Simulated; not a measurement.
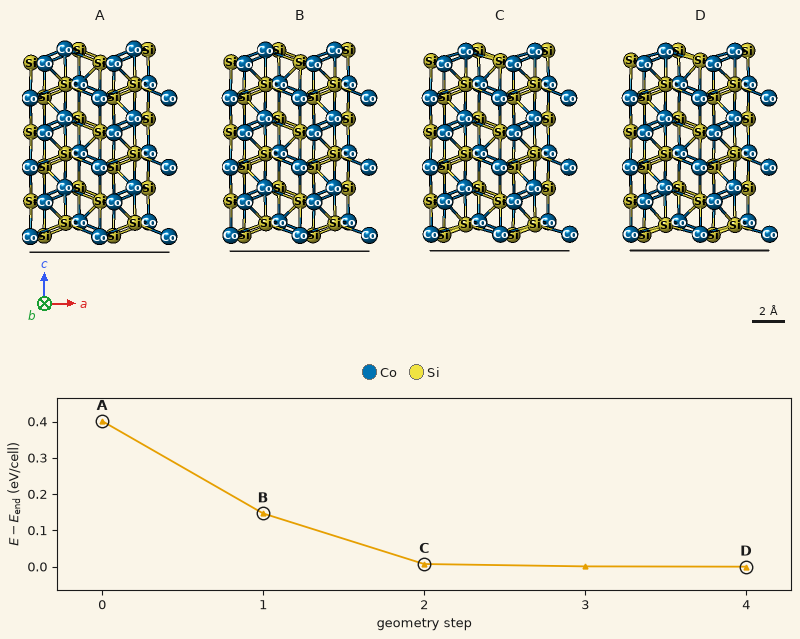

Frames of a relaxation of a slab of composition CoSi (cut from the P2_13 phase), marked on the history of the run. The picture is a ball-and-stick view of the 2 × 1 repeat of the cell, outlined in the plane, without the vacuum (origin shifted), seen along the b axis.

Case: (1 0 0) slab, atoms relaxed. The slab is the (1 0 0) face of CoSi.

These are results of DFT PBE, scalar-relativistic, plane waves, PAW, not measurements. Settings: plane-wave cutoff 420 eV; k-point mesh 8 × 8 × 1; occupations gaussian; smearing width 0.1 eV; no spin polarisation; dipole correction; atoms relaxed in a fixed cell; force threshold 0.02 eV/Å; at most 60 steps.

Describe the path.

Answer. The largest moves relative to the structure's centre, 0.16 Å, are those of Co atoms. By element the largest moves are Co 0.16 Å, Si 0.14 Å. The cell stays as it was. Near-neighbour distances that change, for instance: Co–Si 2.432 → 2.565 Å, Co–Si 2.432 → 2.299 Å, Co–Si 2.316 → 2.412 Å, Co–Si 2.432 → 2.341 Å. Bond angles that change, for instance: Si–Co–Si 136.7° → 149.9°, Co–Si–Co 136.7° → 149.9°, Si–Co–Si 68.6° → 75.6°. Over 4 geometry steps the energy falls by 0.401 eV per cell of the calculation. Largest force component: 1.1 eV/Å at the start, 0.0097 eV/Å at the end. From step 0 to 1: Co atoms move most (0.09 Å), energy −0.255 eV per cell of the calculation. From step 1 to 2: Co atoms move most (0.08 Å), energy −0.139 eV per cell of the calculation. From step 2 to 4: Si atoms move most (0.03 Å), energy −7.3 meV per cell of the calculation.

```tsv
step	E − E(0), meV/atom	largest force component, eV/Å
0	0.00	1.1232
1	-10.61	0.6570
2	-16.41	0.1338
3	-16.69	0.0357
4	-16.72	0.0097
```

The PBE relaxation behind this (24 atoms in its input) took 13 min of wall time on 4 threads of Arm Neoverse V2, with a peak memory of 3.1 GiB. Command: `dft run input.yaml --threads 4 --pin off --max-ram 8192MiB --backend cpu --events-out ev --progress --plain --runs-dir out`. The host was shared with other jobs. The program was a development build.
